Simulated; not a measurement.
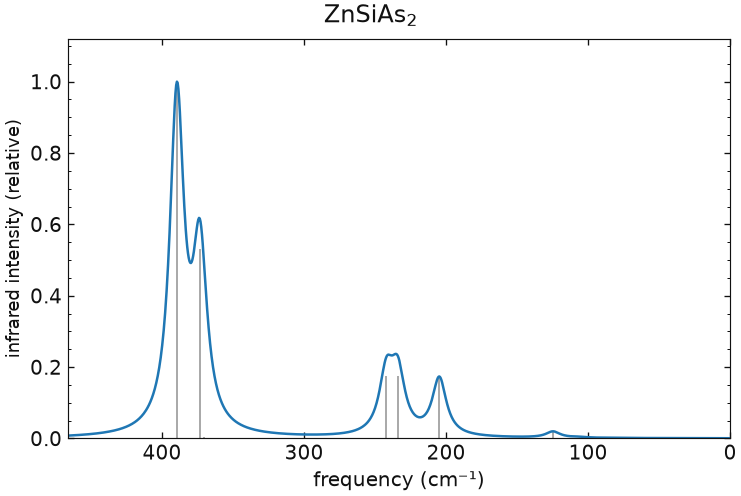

Plotted: infrared spectrum of the zone-centre phonons for ZnSiAs₂, space group I-42d (No. 122). Lines are broadened by Lorentzians of 12 cm⁻¹ full width; the spectrum is scaled to its strongest line. These are zero-field (TO) frequencies; inactive modes don't show.

The given structure:
```xyz
8
Lattice="-2.7933 2.7933 5.4569 2.7933 -2.7933 5.4569 2.7933 2.7933 -5.4569" Properties=species:S:1:pos:R:3 pbc="T T T"
Zn    0.0000    0.0000    0.0000
Zn    0.0000    2.7933    2.7285
Si    0.0000    0.0000    5.4569
Si    2.7933    0.0000    2.7285
As    1.3373    1.3967    6.8211
As    1.3967   -1.3373    4.0927
As    1.3967    4.1306   -1.3642
As    1.4560    1.3967    1.3642
```

Computed with an electronic-structure code: perturbation theory at the zone centre of a relaxed insulator, optical modes (intensities summed over a level), dielectric tensors and Born charges, a negative frequency is imaginary, spin-unpolarised plane waves. Level: PBEsol.

| setting | value |
| --- | --- |
| periodic directions | 3 |
| potentials | PAW |
| wave cutoff | 420 eV |
| k mesh | 6×6×6 |

Question: Which are the strongest infrared lines?

Answer: The strongest infrared line is at 389.5 cm⁻¹, followed by 373.3 (53 % of it), 233.9 (18 % of it) and 242.1 (17 % of it).

Keep in mind: response not fully shown to be converged on the k mesh.

Time and hardware: the PBEsol phonon run behind this took 15 min of wall time on 2 threads of AMD EPYC 7R13 (Zen 3), with a peak memory of 4.9 GiB. Command: `dft run input.yaml --threads 2 --pin off --max-ram 20275MiB --backend cpu --events-out ev --progress --plain --runs-dir out`. The host was shared with other jobs. The program was a development build.
